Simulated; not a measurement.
Cell and atoms:

```yaml
crystal:
  lattice:
    - [-2.50984, 0.00000, 0.00000]
    - [-1.25492, -2.17358, 0.00000]
    - [0.00000, 0.00000, 22.56065]
  atoms:
    - { symbol: C, position: [0.00000, 0.00000, 0.62587] }
    - { symbol: C, position: [0.00000, 0.00000, 0.25884] }
    - { symbol: C, position: [0.00000, 0.00000, 0.80938] }
    - { symbol: C, position: [0.00000, 0.00000, 0.44235] }
    - { symbol: C, position: [0.00000, 0.00000, 0.74116] }
    - { symbol: C, position: [0.00000, 0.00000, 0.37413] }
    - { symbol: C, position: [0.00000, 0.00000, 0.19062] }
    - { symbol: C, position: [0.00000, 0.00000, 0.55765] }
    - { symbol: C, position: [0.33333, 0.33333, 0.64883] }
    - { symbol: C, position: [0.33333, 0.33333, 0.28180] }
    - { symbol: C, position: [0.66667, 0.66667, 0.83234] }
    - { symbol: C, position: [0.66667, 0.66667, 0.46531] }
    - { symbol: C, position: [0.33333, 0.33333, 0.71820] }
    - { symbol: C, position: [0.33333, 0.33333, 0.35117] }
    - { symbol: C, position: [0.66667, 0.66667, 0.16766] }
    - { symbol: C, position: [0.66667, 0.66667, 0.53469] }
```

Question: What crystal do these data define?

Answer: The element is carbon. The cell holds 16 atoms. Counting atoms within bonding range gives coordination numbers of C 3 to 4 (mean 3.9). The contacts within bonding distance build C layers parallel to (001).

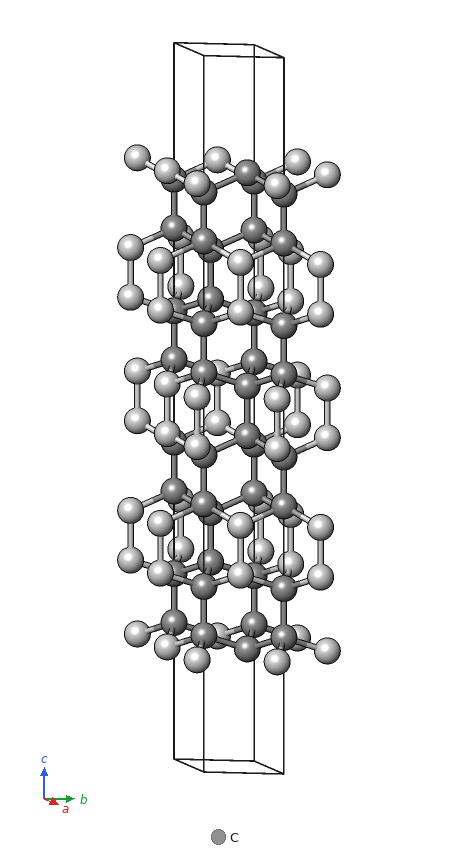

The figure gives a ball-and-stick picture of the atoms, viewed slightly off an axis. One simulation cell is framed, with atoms on its boundary repeated. Atoms of adjacent cells appear where they bond to atoms in the box, in fainter colours.

Origin of the cell: an entry, possibly a prediction, of the Crystallography Open Database. The crystal was then opened or pressed together across a cut. It was the input of a calculation with the program.

At this level of theory the run's own cell isn't at rest (forces up to 5.1 eV/Å), so its distances can differ from those at equilibrium, the more so the softer the solid.

Cost: the r2SCAN single point behind this (16 atoms in its input) needed 21 s (wall time) on 2 threads of virtual AMD Turin (Zen 5), with a peak memory of 0.71 GiB. Command: `dft run input.yaml --threads 2 --pin off --max-ram 5120MiB --backend cpu --events-out ev --progress --plain --runs-dir out`. The host was shared, so the time is rough. The program was a development build.
